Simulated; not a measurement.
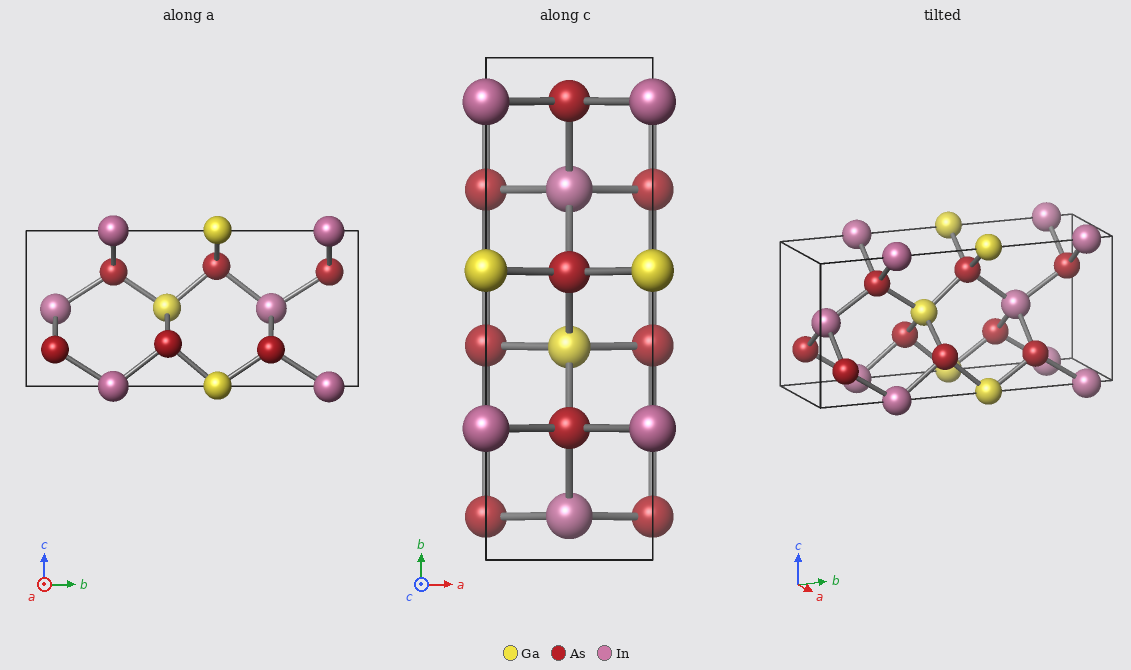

Structure drawing (ball-and-stick), viewed along the a axis, along the c axis and slightly off an axis. The conventional unit cell is drawn as a box.

Connected in the drawing: As–Ga up to 3.10 Å, As–In up to 3.30 Å (cut-off distances).

What ratio of elements does the structure have?

In2GaAs3. The cell holds 4 In, 2 Ga, 6 As, counting shared atoms by their share.

What are the crystal system and the lattice centring?

Primitive orthorhombic.

Which space group does it belong to?

Pmn2_1 (No. 31).

To which atoms is each In bonded?

Each In has four As in a tetrahedral arrangement.

Describe the environment of the Ga atoms.

Each Ga has four As in a tetrahedral arrangement.

Describe the connectivity.

The bonds build a three-dimensional framework.

The starting point was a structure based on an entry of the Crystallography Open Database. A relaxation with DFT PBEsol, scalar-relativistic, plane waves, PAW gave the geometry drawn.

The PBEsol cell relaxation behind this (12 atoms in its input) took 13 min of wall time on 2 threads of Arm Neoverse V1, with a peak memory of 1.5 GiB. The host was shared with other jobs. The program was a development build.
